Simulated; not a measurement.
**Geometry relaxation, with input and output: TiO2 (part 2 of 2)**

Continued. System: TiO2 (I4₁/amd, 6 atoms in the cell). Method: DFT PBE, scalar-relativistic, plane waves, PAW, no spin polarisation; cutoff 420 eV, 10×10×10 k-mesh, Gaussian smearing of 0.02 eV. The structure derives from a Materials Project entry.

Geometry of the input (Å; fractional positions):
```
-1.8913  1.8913  4.8075
1.8913  -1.8913  4.8075
1.8913  1.8913  -4.8075
Ti 0.0000  0.0000  0.0000
Ti 0.7500  0.2500  0.5000
O  0.9572  0.4572  0.5000
O  0.2072  0.2072  0.0000
O  0.5428  0.0428  0.5000
O  0.7928  0.7928  0.0000
```

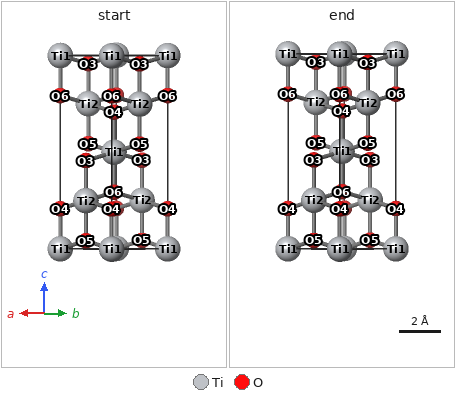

**Figure 1.** Before (left) and after (right) the relaxation, at one scale (ball-and-stick view of the cell 2 times as large as that of the calculation, set on its symmetry axes, seen at an oblique angle). Over 3 geometry steps the energy falls by 2.0 meV per atom. The largest force component goes from 0.048 to 0.0012 eV/Å. Pressure: 3.41 GPa at the start and 0.01 GPa at the end. The largest moves relative to the cell, 0.007 Å, are those of O3, O4, O5 and O6. Ti stays in place. The volume changes by +1.8 %, with a = b 3.783 → 3.799 Å (+0.4 %), c 9.615 → 9.698 Å (+0.9 %). Among the contacts that change: Ti1–O4 1.992 → 2.002 Å, Ti1–O3 1.936 → 1.946 Å. The space group stays I4_1/amd (No. 141). The energy change given includes the shifts at the re-selections in mid-walk, which come without any move. A last SCF at the same geometry on a re-selected plane-wave basis shifts the energy by next to nothing (0.0 meV per atom). (Atoms are counted from 1 in the order of the input.)

```
basis re-selected at this cell: Δ(F+E_penalty+E_count) = -2.488e-4 eV, ΔP = +0.004 GPa vs the last step (what re-selecting the basis moved, of the pressure what is left beyond the Pulay correction that the steps carried, after the strain that the cell walked since its last selection, with what the two solves' SCF thresholds leave and, on support functions, any second-order correction that the steps lacked; it is no measure of the basis error at this ecutwfc). This SCF's stress stands 4.27e-2 GPa from its target on what of the cell is left free (relax.cell.stress_tol is 5.00e-2 GPa) and its largest allowed force component is 1.21e-3 eV/Å (relax.f_tol is 5.00e-3 eV/Å): within both
SCF converged after 6 iterations
Free energy (F): -7277.499881 eV
Harris-Foulkes:  -7277.499881 eV  (|F-HF|=2.55e-11)
Internal energy: -7277.499881 eV  (E = F + TS)
E sigma→0 (E₀):  -7277.499881 eV
Fermi energy:    8.031777 eV
--- Per-component energies (eV) ---
  E_band       = -471.277997
  E_kinetic    = 1244.866128
  E_local      = -3616.079413  (includes V_loc(G=0)·N_el)
  E_nonlocal   = 196.372323
  E_hartree    = 1401.054517
  E_xc         = -492.101567
  E_vxc        = -623.122974  (∫ρ·V_xc dr)
  E_paw        = -2721.733817  (= ΣΔE_a)
  E_vpaw       = -475.433290  (= ΣTr[D̂ρ^β])
  E_aug_tail   = 0.010155  (compensation charges beyond the density's cutoff)
  E_ewald      = -3289.888206
  E_smearing   = -0.000000  (= −TS)
  E_closure    = 0.000000  (closes the sum)
  Σ components = -7277.499881   (vs F -7277.499881, Δ=0.00e0)
--- Forces (eV/Å), atoms counted from 1 ---
  atom   1  Ti     0.00000000     0.00000000    -0.00000000
  atom   2  Ti     0.00000000     0.00000000     0.00000000
  atom   3  O     -0.00000000     0.00000000     0.00121004
  atom   4  O      0.00000000     0.00000000     0.00121004
  atom   5  O     -0.00000000     0.00000000    -0.00121004
  atom   6  O      0.00000000     0.00000000    -0.00121004
  max |Σ_I F_I| component: 6.72e-18 eV/Å
--- Stress (GPa, compression-positive) ---
       -0.006595      -0.000000       0.000000
       -0.000000      -0.006595      -0.000000
        0.000000      -0.000000       0.042668
  P = ⅓ Tr σ = 0.0098 GPa (0.098 kbar)
--- Band table (eV; the first three rows and the last of 102) ---
  k-point 0: bands = ["-49.4288", "-49.3770", "-25.8692", "-25.6527", "-25.6527", "-25.5907", "-25.5907", "-25.5140", "-10.5818", "-9.5620", "-9.4885", "-9.1078", "3.0921", "3.1959", "3.1959", "3.5992", "4.9839", "4.9839", "5.0111", "6.1820", "6.1820", "6.1906", "6.5542", "6.5542", "9.0993", "9.7675", "10.9560", "10.9560", "10.9616", "10.9616"]
  k-point 1: bands = ["-49.4272", "-49.3779", "-25.8680", "-25.6692", "-25.6585", "-25.6000", "-25.5911", "-25.5112", "-10.4896", "-9.5073", "-9.4498", "-9.0839", "2.9968", "3.0803", "3.0863", "3.6136", "4.7909", "5.0728", "5.1208", "5.9631", "5.9821", "6.0955", "6.2370", "6.6691", "9.5077", "9.8301", "10.5330", "10.7377", "10.7945", "10.9070"]
  k-point 2: bands = ["-49.4225", "-49.3806", "-25.8649", "-25.7089", "-25.6730", "-25.6245", "-25.5900", "-25.5091", "-10.2351", "-9.3698", "-9.3436", "-9.0234", "2.6289", "2.8478", "3.0395", "3.7096", "4.3879", "4.8723", "5.0807", "5.3417", "5.4058", "5.8482", "6.3823", "6.7739", "9.8654", "10.0888", "10.2570", "10.5613", "10.6013", "11.0310"]
  k-point 101: bands = ["-49.4030", "-49.4030", "-25.6945", "-25.6945", "-25.6732", "-25.6732", "-25.5700", "-25.5700", "-10.0368", "-10.0368", "-9.3555", "-9.3555", "3.2735", "3.2735", "3.3445", "3.3445", "5.0053", "5.0053", "5.6446", "5.6446", "5.7408", "5.7408", "6.8728", "6.8728", "9.4226", "9.4226", "10.6839", "10.6839", "11.2432", "11.2432"]
--- Relaxed structure (4 steps of the walk, 4 accepted, 2 SCFs on fresh bases) ---
  F+E_penalty+E_count = -7277.49988148 eV   max|allowed force component| = 1.210e-3 eV/Å   (the final SCF, on the basis selected at the relaxed cell)
  cell:  # Å, volume = 69.9883 Å³
    - [-1.8995999930770222, 1.8995999930770222, 4.848873200860123]
    - [1.8995999930770222, -1.8995999930770222, 4.848873200860123]
    - [1.8995999930770222, 1.8995999930770222, -4.848873200860123]
  atoms:
    - { symbol: Ti, position: [-1.503483777565622e-20, -1.5034837775656148e-20, 1.0819717644899567e-34] }
    - { symbol: Ti, position: [0.75, 0.25, 0.49999999999999994] }
    - { symbol: O, position: [0.9564814577089626, 0.4564814577089626, 0.49999999999999994] }
    - { symbol: O, position: [0.20648145770896262, 0.20648145770896262, 4.752272043033675e-35] }
    - { symbol: O, position: [0.5435185422910374, 0.04351854229103744, 0.5] }
    - { symbol: O, position: [0.7935185422910375, 0.7935185422910375, 6.164526951922566e-35] }
```

## Trajectory as extended XYZ (Å, eV, eV/Å), 6 frames, from step=1 to step=6
```
6
Lattice="-1.8913 1.8913 4.8075 1.8913 -1.8913 4.8075 1.8913 1.8913 -4.8075" Properties=species:S:1:pos:R:3:forces:R:3 step=1 energy=-7277.48781 pressure_GPa=3.41
Ti    0.0000    0.0000    0.0000    0.0000   0.0000   0.0000
Ti    0.0000    1.8913    2.4038    0.0000   0.0000   0.0000
O     0.0000    1.8913    4.3955    0.0000   0.0000   0.0481
O     0.0000    0.0000    1.9918    0.0000   0.0000   0.0481
O     0.0000    1.8913    0.4120    0.0000   0.0000  -0.0481
O     0.0000    0.0000    7.6232    0.0000   0.0000  -0.0481
6
Lattice="-1.8974 1.8974 4.8313 1.8974 -1.8974 4.8313 1.8974 1.8974 -4.8313" Properties=species:S:1:pos:R:3:forces:R:3 step=2 energy=-7277.49501 pressure_GPa=0.98
Ti    0.0000    0.0000    0.0000    0.0000   0.0000   0.0000
Ti    0.0000    1.8974    2.4157    0.0000   0.0000   0.0000
O     0.0000    1.8974    4.4144    0.0000   0.0000   0.0081
O     0.0000    0.0000    1.9988    0.0000   0.0000   0.0081
O     0.0000    1.8974    0.4169    0.0000   0.0000  -0.0081
O     0.0000    0.0000    7.6639    0.0000   0.0000  -0.0081
6
Lattice="-1.8998 1.8998 4.8429 1.8998 -1.8998 4.8429 1.8998 1.8998 -4.8429" Properties=species:S:1:pos:R:3:forces:R:3 step=3 energy=-7277.49463 pressure_GPa=0.01
Ti    0.0000    0.0000    0.0000    0.0000   0.0000   0.0000
Ti    0.0000    1.8998    2.4214    0.0000   0.0000   0.0000
O     0.0000    1.8998    4.4230    0.0000   0.0000  -0.0026
O     0.0000    0.0000    2.0016    0.0000   0.0000  -0.0026
O     0.0000    1.8998    0.4198    0.0000   0.0000   0.0026
O     0.0000    0.0000    7.6842    0.0000   0.0000   0.0026
6
Lattice="-1.8998 1.8998 4.8429 1.8998 -1.8998 4.8429 1.8998 1.8998 -4.8429" Properties=species:S:1:pos:R:3:forces:R:3 step=4 energy=-7277.49987 pressure_GPa=0.15
Ti    0.0000    0.0000    0.0000    0.0000   0.0000   0.0000
Ti    0.0000    1.8998    2.4214    0.0000   0.0000   0.0000
O     0.0000    1.8998    4.4230    0.0000   0.0000  -0.0025
O     0.0000    0.0000    2.0016    0.0000   0.0000  -0.0025
O     0.0000    1.8998    0.4198    0.0000   0.0000   0.0025
O     0.0000    0.0000    7.6842    0.0000   0.0000   0.0025
6
Lattice="-1.8996 1.8996 4.8489 1.8996 -1.8996 4.8489 1.8996 1.8996 -4.8489" Properties=species:S:1:pos:R:3:forces:R:3 step=5 energy=-7277.49963 pressure_GPa=0.01
Ti    0.0000    0.0000    0.0000    0.0000   0.0000   0.0000
Ti    0.0000    1.8996    2.4244    0.0000   0.0000   0.0000
O     0.0000    1.8996    4.4268    0.0000   0.0000   0.0012
O     0.0000    0.0000    2.0024    0.0000   0.0000   0.0012
O     0.0000    1.8996    0.4220    0.0000   0.0000  -0.0012
O     0.0000    0.0000    7.6953    0.0000   0.0000  -0.0012
6
Lattice="-1.8996 1.8996 4.8489 1.8996 -1.8996 4.8489 1.8996 1.8996 -4.8489" Properties=species:S:1:pos:R:3:forces:R:3 step=6 energy=-7277.49988 pressure_GPa=0.01
Ti    0.0000    0.0000    0.0000    0.0000   0.0000   0.0000
Ti    0.0000    1.8996    2.4244    0.0000   0.0000   0.0000
O     0.0000    1.8996    4.4268    0.0000   0.0000   0.0012
O     0.0000    0.0000    2.0024    0.0000   0.0000   0.0012
O     0.0000    1.8996    0.4220    0.0000   0.0000  -0.0012
O     0.0000    0.0000    7.6953    0.0000   0.0000  -0.0012
```

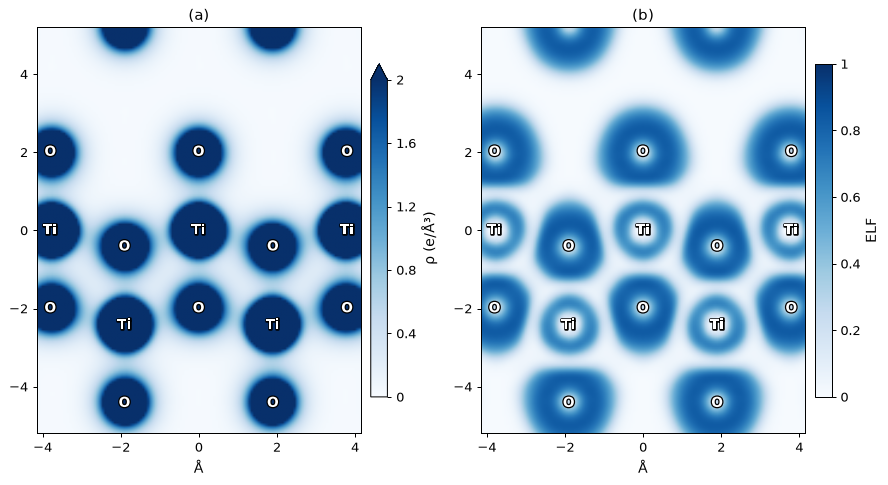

**Figure 2.** (a) valence pseudo-density; (b) electron localisation function on the (010) plane of the conventional cell. Atoms in the plane: Ti and O. Ti–O (1.95 Å): the density is about 0.72 e/Å³ at the midpoint; the ELF is about 0.20 at the midpoint. Ti–O (2.00 Å): the density is about 0.64 e/Å³ at the midpoint; the ELF is about 0.20 at the midpoint. Away from the nuclei the density in this plane falls to 0.02 e/Å³ at its lowest. The strong features right at Ti lie inside the PAW spheres (semicore, d or f shells) and say nothing about bonding. The plotted fields are those of the smooth pseudo-waves, so they aren't physical inside the PAW spheres.

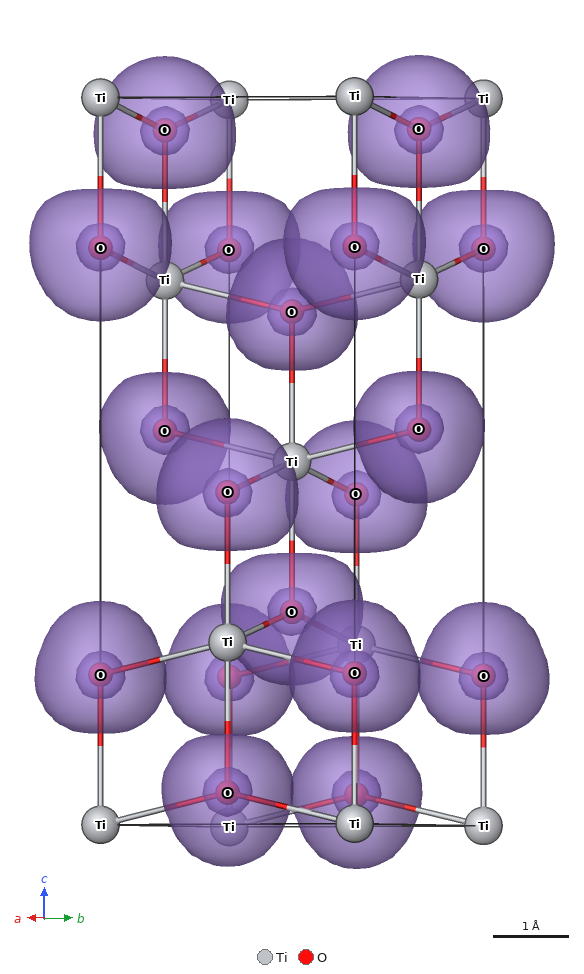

**Figure 3.** Isosurface of the electron localisation function at 0.65 (purple), seen at an oblique angle. Only the valence region is drawn (cores and ρ < 0.01 e/Å³ removed). Sticks mark near contacts. The outline is the cell set on symmetry axes. Profiles from the grid: Ti–O (1.95 Å): the ELF is about 0.20 at the midpoint. Ti–O (2.00 Å): the ELF is about 0.20 at the midpoint.

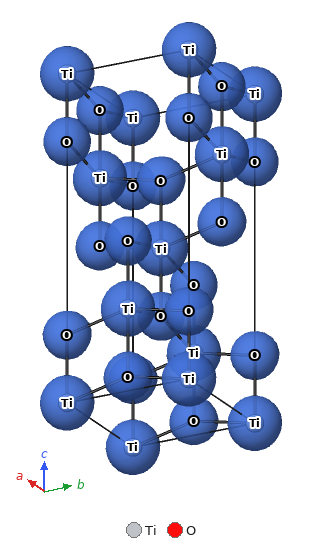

**Figure 4.** Isosurface of the valence pseudo-density at 1.5 e/Å³ (blue), seen at an oblique angle. Sticks mark near contacts. The outline is the cell set on symmetry axes. At this value the density breaks into separate islands; it holds about 65 % of the electrons treated as valence (semicore included). It is pinched off along the Ti–O (1.95 Å) and Ti–O (2.00 Å) contacts. On the grid the lowest density along these lines, outside the cores, is 0.72 e/Å³ (Ti–O, 1.95 Å) and 0.64 e/Å³ (Ti–O, 2.00 Å).

Time and hardware: a run of the PBE cell relaxation behind this (6 atoms in its input) took 23 s of wall time on 4 threads of Intel Xeon Platinum 8488C (Sapphire Rapids), with a peak memory of 0.59 GiB. Command: `dft run input.yaml --threads 4 --pin off --max-ram 8192MiB --backend cpu --events-out ev --progress --plain --runs-dir out`. The host was shared, so the time is rough. The program was a development build.
